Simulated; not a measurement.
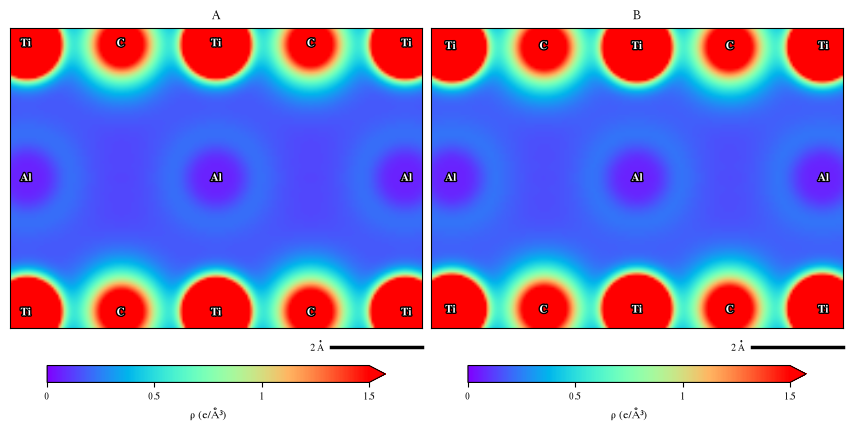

Ti3AlC. The valence pseudo-density of two cells that differ in size, on the (110) plane of each (indices in the axes of the calculation cell), at one length scale and on one colour scale; one has 13.7 and the other 14.6 Å³ an atom.

All numbers below come from an electronic-structure code, DFT PBE, scalar-relativistic, plane waves, PAW.

Q: Which is the denser cell? Describe the effect of the change.

A: Panel B is the smaller cell, by 6 % in volume. From the larger cell to the smaller, Ti–Al goes from 2.95 to 2.89 Å, and the density at its midpoint from 0.18 to 0.19 e/Å³; Ti–C goes from 2.09 to 2.05 Å, and the density at its midpoint from 0.56 to 0.6 e/Å³; the pressure goes from 0.0 to 11 GPa.

Of two timed runs behind this, the shorter needed 2.3 s of wall time and the longer 11 s, on 1 to 2 threads of Intel Xeon 6975P-C (Granite Rapids) or Intel Xeon Platinum 8259CL (Skylake/Cascade Lake). Shared hosts; development build.
